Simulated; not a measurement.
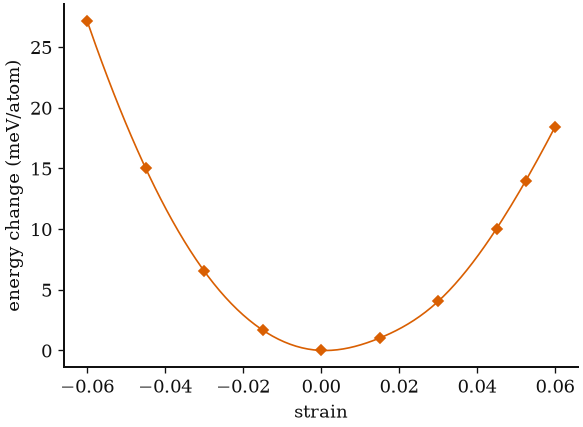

The picture above shows the energy change against strain.

How it was computed, with an electronic-structure code: homogeneous strain of a crystal along one Voigt pattern with engineering shear, fractional coordinates fixed, by plane-wave density functional theory with PAW datasets, free energies less that of the undisturbed cell, pressure positive in compression; scalar-relativistic. Level: LDA, no spin polarisation.

For which of these solids was it computed?
A. SnO₂, R-3m (No. 166), 12.1 Å³/atom, strain pattern [0, 1, 0, 0, 0, 0]
B. W, Fm-3m (No. 225), 16.7 Å³/atom, strain pattern [0, 1, 0, 0, 0, 0]
C. Si, P6/mmm (No. 191), 14.6 Å³/atom, strain pattern [1, -1, 0, 0, 0, 0]

C, Si: energy change from 0.00 meV/atom to 27.15 meV/atom. The others give: SnO₂, energy change from 0.00 meV/atom to 26.72 meV/atom; W, energy change from −131 meV/atom to 241 meV/atom.

For W, limits of the calculation: cutoff under the advised one; reference crystal is not relaxed.

Time and hardware: 28 of the runs behind this (LDA single point) took 2 to 22 s of wall time each (median 13 s), on one thread of Arm Neoverse V1 or Arm Neoverse V2. The hosts were shared, so the times are rough. The program was a development build.
